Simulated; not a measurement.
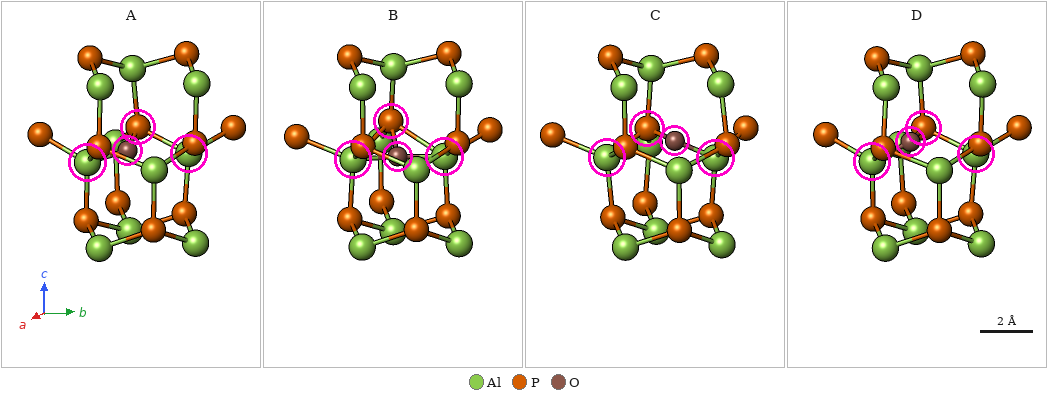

4 geometries from a converged minimum-energy path of a defect cell of composition Al16P16O (33 atoms in the cell), shuffled. The picture is a ball-and-stick view of the atoms within 4.7 Å of the middle of the path, seen slightly off an axis. The atoms that move most are ringed. Bonds to atoms that aren't drawn are left out.

Level of theory: DFT PBEsol, scalar-relativistic, plane waves, PAW. Set-up: plane-wave cutoff 420 eV; k-point mesh 2 × 2 × 2; Gaussian smearing 0.02 eV; 5 movable images; climbing image.

**Which frame is the top of the path?**

B. In order along the path, whose images run from 0 to 6: D (image 0, 0.00 eV), A (image 1, +0.05 eV), B (image 3, +0.46 eV), C (image 6, 0.00 eV). The O atom travels furthest, 1.06 Å from end to end, along +b, on a path that bends up to 0.78 Å away from the straight line. It doesn't move alone: P (0.57 Å) moves with it.

Limits of the set-up: the periodic images lie only 7.7 Å apart, so the values are limited by the cell's size.

A run of the PBEsol path search behind this (33 atoms in its input) took 5.3 min of wall time on 4 threads of Intel Xeon Platinum 8488C (Sapphire Rapids), with a peak memory of 3.1 GiB. The host was shared, so the time is rough. The program was a development build.
